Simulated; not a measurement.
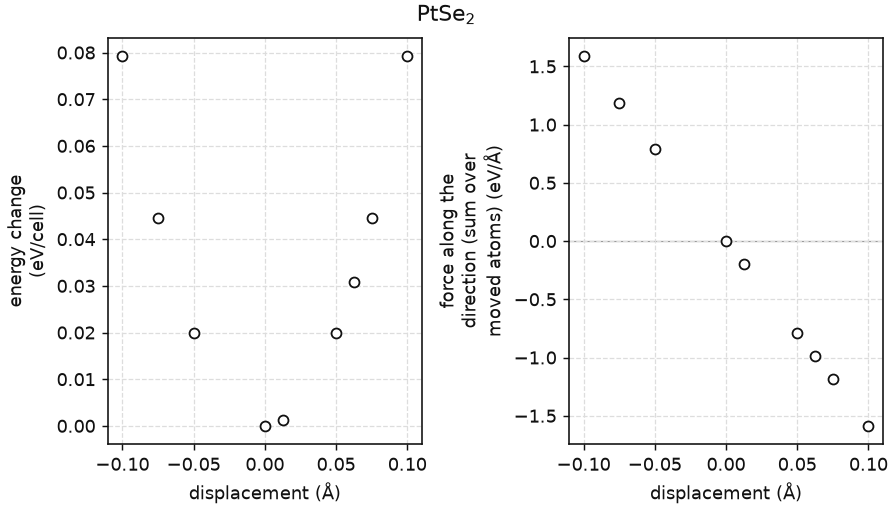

The picture above shows the energy change and force along the direction (sum over moved atoms) against displacement for PtSe₂, space group P-3m1 (No. 164).

Structure:
```yaml
crystal:
  lattice:
    - [3.72400, 0.00000, 0.00000]
    - [-1.86200, 3.22508, 0.00000]
    - [0.00000, 0.00000, 5.06200]
  atoms:
    - { symbol: Pt, position: [0.00000, 0.00000, 0.00000] }
    - { symbol: Se, position: [0.33333, 0.66667, 0.25000] }
    - { symbol: Se, position: [0.66667, 0.33333, 0.75000] }
```

Calculation: all atoms of one element of a crystal moved along a line, all else fixed, by plane-wave density functional theory with PAW datasets, free energies less that of the undisturbed cell; scalar-relativistic. Level: PBEsol, no spin polarisation.

- wave cutoff: 420 eV
- k mesh: 12×12×10
- occupations: Gaussian
- smearing width: 0.15 eV
- k shift: (0, 0, 0) (mesh steps)
- start: as given
- moved element: Se
- direction: (0, 1, 0) (Cartesian unit vector)

The points at displacement −0.075, −0.025, 0.05 and 0.1 follow from computed ones by symmetry.

The points at displacement −0.0250 Å, 0.0250 Å, 0.0375 Å and 0.0875 Å are left out of the plot. What values does the calculation give there?

| displacement (Å) | energy change (eV/cell) | force along the direction (sum over moved atoms) (eV/Å) |
| --- | --- | --- |
| −0.0250 | 0.0049 | 0.40 |
| 0.0250 | 0.0049 | −0.40 |
| 0.0375 | 0.0111 | −0.59 |
| 0.0875 | 0.0606 | −1.39 |

Caveats: reference crystal is not relaxed.

Run times: 9 of the runs behind this (PBEsol single point; inputs of 3 atoms) needed 6.3 to 34 s of wall time each (median 24 s), on one thread of Intel Xeon 6975P-C (Granite Rapids). Launch command: `dft run input.yaml --threads 1 --pin off --max-ram 2560MiB --backend cpu --events-out ev --progress --plain --runs-dir out`. The hosts were shared with other jobs. The program was a development build.
